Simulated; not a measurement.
System: TaN.

Input file:

```
crystal:
  lattice:
    - [2.9217699809, 0.0, 0.0]
    - [-1.4608849905, 2.5303270275, 0.0]
    - [0.0, 0.0, 5.916515]
  atoms:
    - { symbol: Ta, position: [0.0, 0.0, 0.5] }
    - { symbol: Ta, position: [0.0, 0.0, 0.0] }
    - { symbol: "N", position: [0.3333333333, 0.6666666667, 0.25] }
    - { symbol: "N", position: [0.6666666667, 0.3333333333, 0.75] }
hamiltonian:
  xc:
    exchange: pbe
    correlation: pbe
    exx: { coeff: 0.5, omega: 0.2078699 }
  pseudopotentials: { kind: paw }
kpoints:
  mp_grid: { grid: [6, 6, 3] }
scf:
  occupations: { method: fermi_dirac, width: 0.05 }
output:
  forces: true
  stress: true
  eigenvalues: true
  write_density: true
  write_potential: true
  elf: true
  volumetric_format: npy
```

Command:

```sh
dft run input.yaml --threads 2 --pin off --max-ram 5632MiB --backend cpu --events-out ev --progress --plain --runs-dir out
```

Below, planes, directions and counts refer to the conventional cell (a = 2.92 Å, b = 2.92 Å, c = 5.92 Å, α = 90.00°, β = 90.00°, γ = 120.00°).

Space group P6₃/mmc; a cell that goes back to a database of computed crystals (as listed there, or changed since), not necessarily the ambient phase; computed pressure about −18 GPa in this cell.

Theory: Kohn-Sham DFT of a periodic cell, HSE06 form with a typed share of exact exchange, built-in PAW.

What can the converged valence pseudo-density and electron localisation function tell about the bonding?

Ta–N (2.24 Å): ρ is about 0.51 e/Å³ halfway; the ELF peaks at about 0.80 in the valence shell of N, 0.7 Å from its nucleus, and is about 0.15 at the midpoint (no localised pair shows between them).

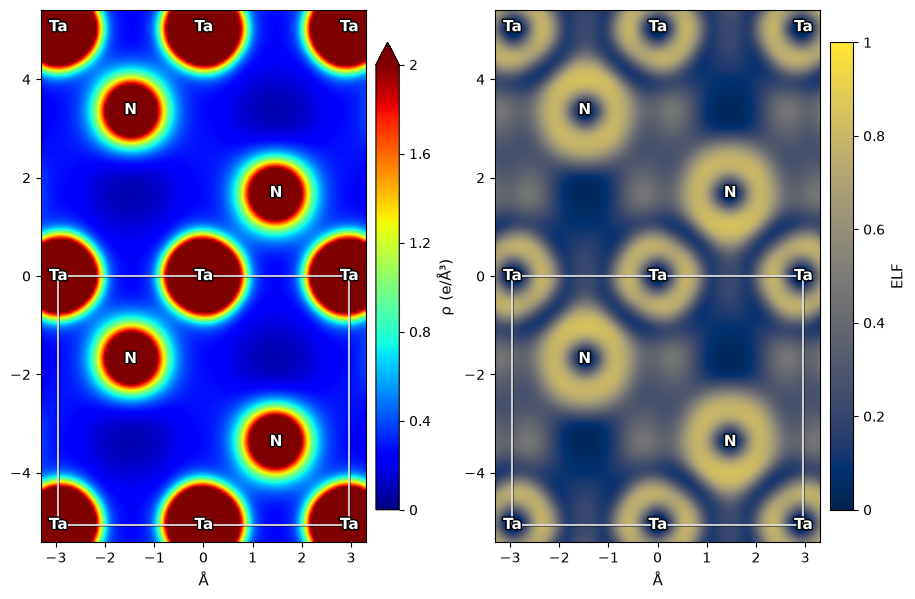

Computed valence pseudo-density and electron localisation function on the (110) plane of the conventional cell, in this order. 

The density is the valence pseudo-density of a PAW calculation; it isn't the true density close to the nuclei.

Time and hardware: the run behind this (4 atoms in its input) needed 15 s of wall time on 2 threads of Arm Neoverse V2, with a peak memory of 0.9 GiB. The host was shared, and the program was a development build.
